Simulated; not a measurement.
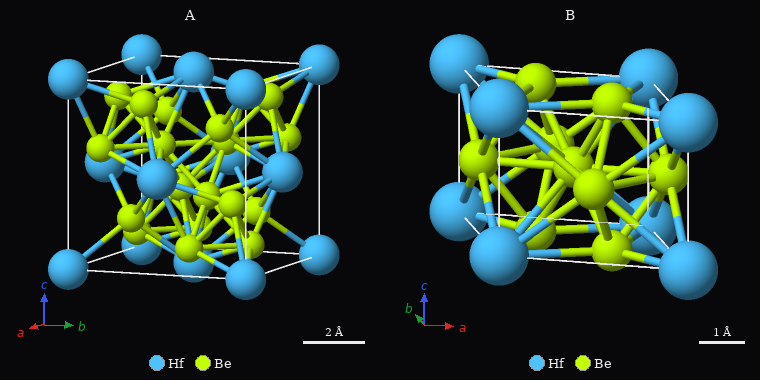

Two structures of HfBe5, each relaxed to rest (conventional cells in solid outline, small ones repeated, not to one scale). Method: DFT PBE, scalar-relativistic, plane waves, PAW, without spin polarisation.

### Which two forms are compared?

A: 24 atoms a cell on a face-centred cubic lattice, F-43m. B: CaCu₅ type, P6/mmm.

### Compare their energies: which is lower?

B is lower, by 352 meV/atom at this level of theory (energies at zero smearing). Volumes: A 10.7, B 10.2 Å³/atom.

One or both may be structure types tried for this composition rather than known phases.

Of two timed runs behind this (inputs of 6 atoms), the shorter needed 12 s of wall time and the longer 14 s, on one thread of AMD EPYC 7B13 (Zen 3), where recorded. Some hosts were shared, and the program was a development build.
